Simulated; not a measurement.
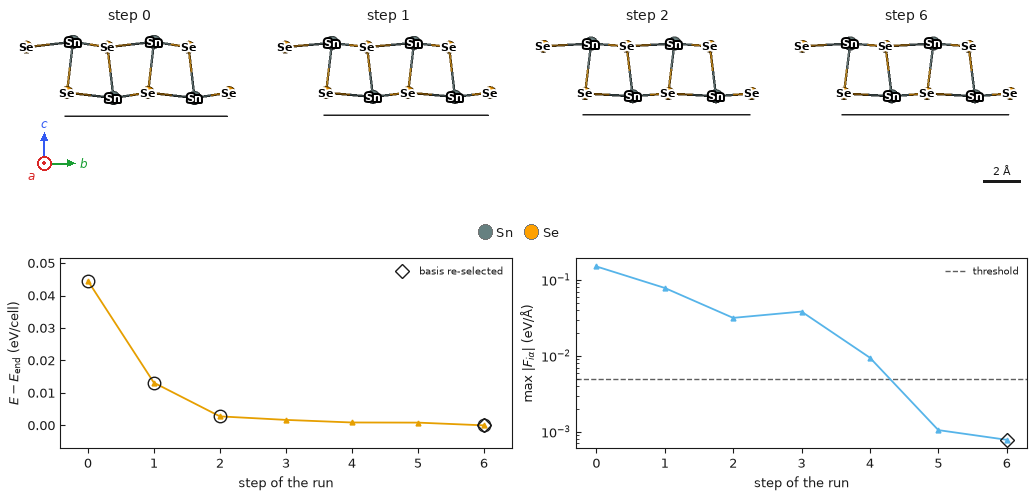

Frames of a relaxation of a slab of composition SnSe (cut from the Pnma phase), marked on the history of the run. Style: ball-and-stick. Shown: the 2 × 2 repeat of the cell, outlined in the plane, without the vacuum, along the a axis.

Case: one layer taken out of the bulk.

Theory: DFT PBE+D3(BJ), scalar-relativistic, plane waves, PAW. (plane-wave cutoff 420 eV; k-point mesh 8 × 6 × 1; occupations gaussian; smearing width 0.02 eV; no spin polarisation; cell and atoms relaxed; force threshold 0.005 eV/Å; at most 80 steps)

### What happens along the run?

The energy falls by 44.5 meV per cell of the calculation in 5 accepted moves (6 points after the start). Largest force component: 0.15 eV/Å at the start, 0.00078 eV/Å at the end. The SCF was repeated once at an unchanged geometry on a basis and grid sized afresh for the cell, which shifted the energy by 0.8 meV per cell of the calculation at most. The largest moves relative to the cell and the layer's centre, 0.091 Å, are those of Sn atoms. By element the largest moves are Sn 0.091 Å, Se 0.047 Å. In the plane the drawn cell goes a 8.334 → 8.536 Å (+2.4 %), b 8.777 → 9.004 Å (+2.6 %). Among the contacts that change: Se–Sn 3.279 → 3.360 Å, Se–Sn 2.817 → 2.869 Å, Se–Sn 2.767 → 2.726 Å. Bond angles that change, for instance: Se–Sn–Se 88.5° → 91.7°, Sn–Se–Sn 100.4° → 97.8°. Energy changes below include the shifts from bases selected anew. From step 0 to 1: Sn atoms move most (0.06 Å), energy −31.4 meV per cell of the calculation. From step 1 to 2: Se atoms move most (0.04 Å), energy −10.4 meV per cell of the calculation. From step 2 to 6: energy −2.8 meV per cell of the calculation.

The PBE+D3(BJ) cell relaxation behind this (4 atoms in its input) needed 5.3 min of wall time on one thread (processor not recorded). Launch command: `dft run input.yaml --threads 1 --pin off --max-ram 3072MiB --backend cpu --events-out ev --progress --plain --runs-dir out`. The program was a development build.
